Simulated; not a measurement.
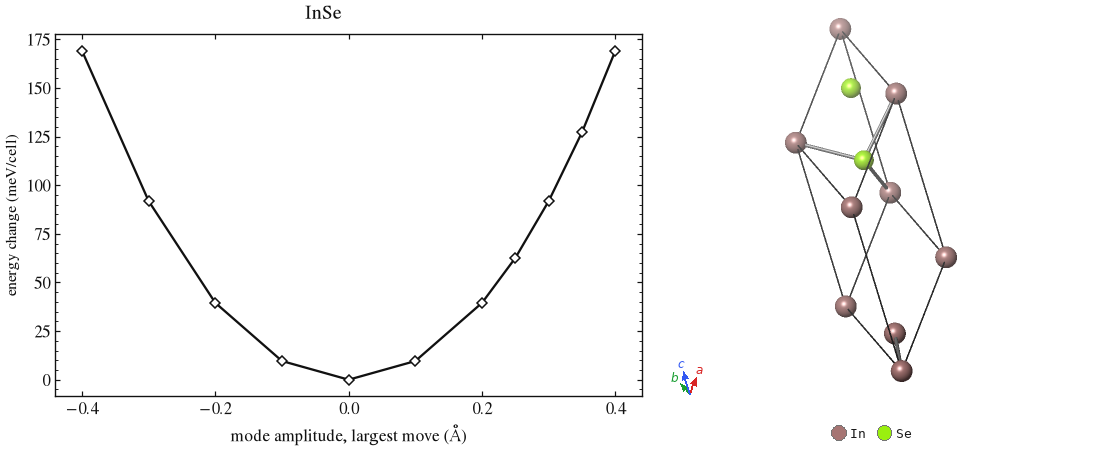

The picture above shows the energy change against mode amplitude for InSe, space group R3m (No. 160). The cell is drawn beside the plot.

Structure:
```
CELL_PARAMETERS angstrom
2.00439 1.15723 8.42919
-2.00439 1.15723 8.42919
0.00000 -2.31447 8.42919
ATOMIC_POSITIONS crystal
In 0.00119 0.00119 0.00119
In 0.11100 0.11100 0.11100
Se 0.61735 0.61735 0.61735
Se 0.82816 0.82816 0.82816
```

Displacement pattern for amplitude 1 (x, y, z for each atom, in the order of the cell):
```json
{"atom": "In1", "x": "-1.00", "y": "0.00", "z": "0.00"}
{"atom": "In2", "x": "1.00", "y": "0.00", "z": "0.00"}
{"atom": "Se3", "x": "-0.94", "y": "0.00", "z": "0.00"}
{"atom": "Se4", "x": "0.93", "y": "0.00", "z": "0.00"}
```

Method: a normal mode of the cell frozen into a crystal at growing amplitude, by plane-wave density functional theory with PAW datasets, free energies less that of the undisturbed cell, pressure positive in compression; scalar-relativistic. Level: PBEsol, no spin polarisation.

wave cutoff 420 eV; k mesh 12×12×12; occupations Gaussian; smearing width 0.03 eV; k shift (0, 0, 0) (mesh steps); start relaxed.

The points at mode amplitude −0.3, −0.1, 0.2 and 0.4 follow from computed ones by symmetry.

From this curve and the settings, what does the calculation give for the force along the mode, pressure and gap on the k mesh at the same points?

The force along the mode falls from 0.90 eV/Å at mode amplitude −0.40 Å to −0.90 eV/Å at 0.40 Å, and changes sign near 0.00 Å. The pressure goes from −0.227 GPa at mode amplitude −0.40 Å to −0.227 GPa at 0.40 Å, not monotonically, with a high of −0.001 GPa at 0.00 Å. The gap on the k mesh stays open and runs from 0.219 eV at mode amplitude −0.40 Å to 0.219 eV at 0.40 Å, with its largest value, 0.370 eV, at 0.00 Å.

```
mode amplitude, largest move (Å)  force along the mode (eV/Å)  pressure (GPa)  gap on the k mesh (eV)
                           -0.40                         0.90          -0.227                   0.219
                           -0.30                         0.65          -0.151                   0.283
                           -0.20                         0.41          -0.076                   0.330
                           -0.10                         0.19          -0.021                   0.360
                            0.00                         0.00          -0.001                   0.370
                            0.10                        -0.19          -0.021                   0.360
                            0.20                        -0.41          -0.076                   0.330
                            0.25                        -0.52          -0.112                   0.309
                            0.30                        -0.65          -0.151                   0.283
                            0.35                        -0.77          -0.190                   0.253
                            0.40                        -0.90          -0.227                   0.219
```

Time and hardware: 7 of the runs behind this (PBEsol single point; inputs of 4 atoms) needed 22 to 97 s of wall time each (median 69 s), on 2 threads of Intel Xeon 6975P-C (Granite Rapids). Launch command: `dft run input.yaml --threads 2 --pin off --max-ram 5120MiB --backend cpu --events-out ev --progress --plain --runs-dir out`. The hosts were shared with other jobs. The program was a development build.
